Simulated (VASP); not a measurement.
CoPd (space group R-3m, No. 166). Coordinates: the end point of a relaxation with VASP Kohn-Sham DFT of a periodic cell, r2SCAN, VASP PAW PBE potentials, recommended (VASP).

Space group R-3m:H (No. 166). a = 2.664 Å, b = 2.664 Å, c = 12.814 Å, α = 90.00°, β = 90.00°, γ = 120.00°
```
atom  site  symmetry       x       y       z
  Pd    3b       -3m  0.3333  0.6667  0.1667
  Co    3a       -3m  0.0000  0.0000  0.0000
```

Describe the stacking along c, with columns A (0, 0), B (1/3, 2/3), C (2/3, 1/3) of the hexagonal mesh.

Co(A) – Pd(B) – Co(C) – Pd(A) – Co(B) – Pd(C) (six layers in 12.81 Å).

As equal spheres, ABCABC: cubic close packing.

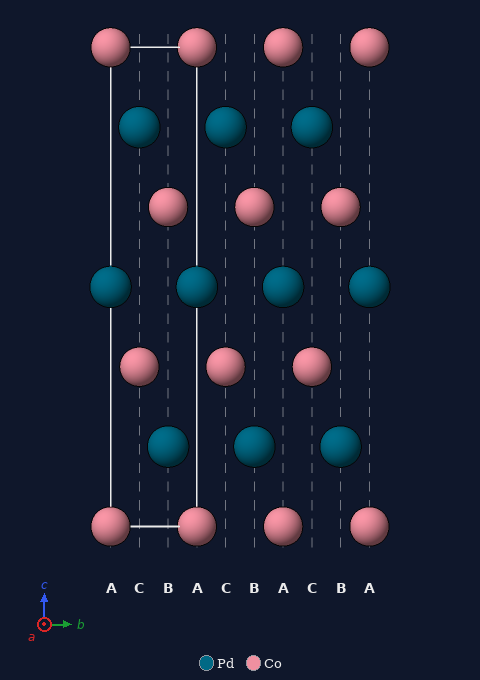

The picture looks along a close-packed row of the hexagonal mesh; c points upwards. The dashed lines mark the three columns A (0, 0), B (1/3, 2/3) and C (2/3, 1/3). The sequence starts with the first layer at or above the cell's origin.

Time and hardware: the r2SCAN cell relaxation behind this (2 atoms in its input) took 25 min of wall time on one MPI rank of Intel Xeon Platinum 8375C (Ice Lake). The command was `mpirun -np 1 vasp_std > vasp.out`. The host was shared, so the time is rough.
